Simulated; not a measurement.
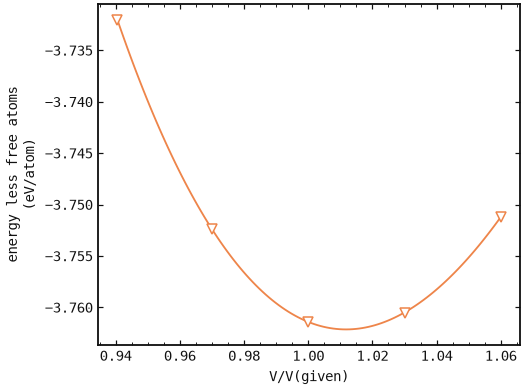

The plot gives the computed energy less free atoms against V/V(given).

How it was computed, with an electronic-structure code: periodic Kohn-Sham DFT of a crystal at fixed atoms, scaled to the stated factor times the given cell; pressure positive in compression, energy less spherical unpolarised free atoms. Level: PBE.

For which of these solids was it computed?
A. Sb, P6_3/mmc (No. 194), 26.2 Å³/atom
B. Lu, Pm-3m (No. 221), 32.9 Å³/atom
C. Ge, Fd-3m (No. 227), 23.9 Å³/atom
D. Cu, Fm-3m (No. 225), 11.8 Å³/atom

D, Cu: energy less free atoms from −3.7614 eV/atom to −3.7320 eV/atom, V0 11.95 Å³/atom, B0 141 GPa. The others give: Ge, energy less free atoms from −4.5083 eV/atom to −4.4908 eV/atom, V0 23.91 Å³/atom, B0 58.6 GPa; Sb, energy less free atoms from −3.8483 eV/atom to −3.8074 eV/atom; Lu, energy less free atoms from −3.6468 eV/atom to −3.6350 eV/atom, V0 32.86 Å³/atom, B0 29.8 GPa.

For Ge, limits of the calculation: small gap, it may come from the mesh.

For Lu, limits of the calculation: no spin-orbit coupling on heavy atoms.

For Sb, limits of the calculation: no spin-orbit coupling on heavy atoms; the volumes run don't bracket the minimum of the energy, so any equilibrium value is extrapolated; the atomic fractions, and in a volume scan the shape, are frozen while scaling, which makes layered, chain and framework solids too stiff.

Timing: 20 timed runs behind this needed 6.7 to 45 s of wall time each (median 20 s), on one thread of various AMD EPYC and Intel Xeon processors. Launch command: `dft run input.yaml --threads 1 --pin off --max-ram 2048MiB --backend cpu --events-out ev --progress --plain --runs-dir out`. The hosts were shared, and the program was a development build.
